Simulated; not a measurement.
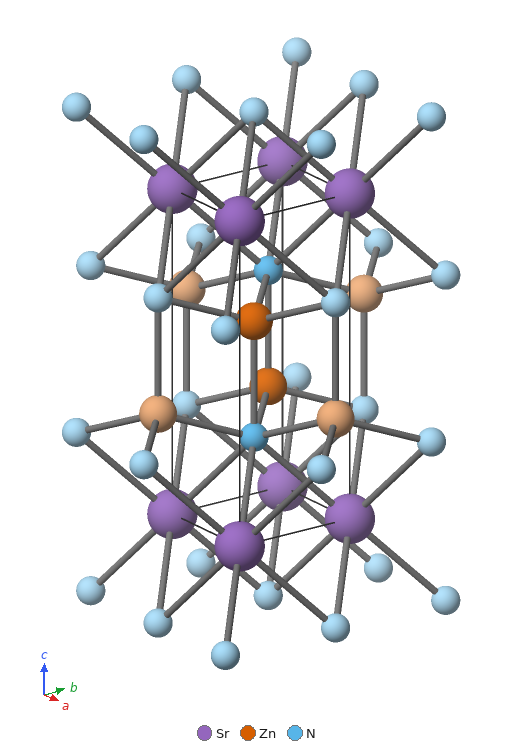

An orthographic ball-and-stick view of the structure, slightly off an axis. The parallelepiped is the conventional unit cell. Every bond is drawn to its end, so some atoms lie outside the box, in fainter colours.

SrZn2N2, CaAl₂Si₂ type, space group P-3m1 (No. 164), a = 3.364 Å, b = 3.364 Å, c = 6.224 Å, α = 90.00°, β = 90.00°, γ = 120.00°. Starting structure: a structure listed in the Materials Project. The cell was then strained or its atoms displaced on purpose. The program was used for an electronic-structure calculation on it.

This one geometry was computed with an electronic-structure code (DFT, plane waves, PAW) at three levels of theory: PBE, r2SCAN and HSE06. It was relaxed with r2SCAN and then strained.

Q: Which level gives the highest pressure at this volume, and what does that say about its equilibrium volume?

A: Highest: PBE (17.8 GPa), which points to the largest equilibrium volume. Lowest, with the smallest volume: r2SCAN (14.3 GPa) and HSE06 (14.7 GPa). Levels within 0.5 GPa of each other can't be told apart.

Q: How does the band gap change with the level of theory?

A: PBE: a gap of 0.84 eV, direct; r2SCAN: a gap of 1.24 eV, direct; HSE06: a gap of 2.01 eV, direct.

Q: Collect the results in a table.

A:
| level | cutoff (eV) | k-mesh of the run's cell | gap (eV) | pressure (GPa) |
| --- | --- | --- | --- | --- |
| PBE | 420 | 12×12×4 | 0.84 | 17.8 |
| r2SCAN | 500 | 12×12×4 | 1.24 | 14.3 |
| HSE06 | 420 | 6×6×2 | 2.01 | 14.7 |

Gaps are taken on the k-mesh or band path of each run.

Wall-clock times with 5 atoms in the input: PBE single point, 2.5 s; r2SCAN single point, 5.5 s; HSE06 single point, 30 s. They ran on 4 threads of Arm Neoverse V1. Launch command: `dft run input.yaml --threads 4 --pin off --max-ram 4608MiB --backend cpu --events-out ev --progress --plain --runs-dir out`. Each time covers all that its run computed. The hosts were shared, so the times are rough. The program was a development build.
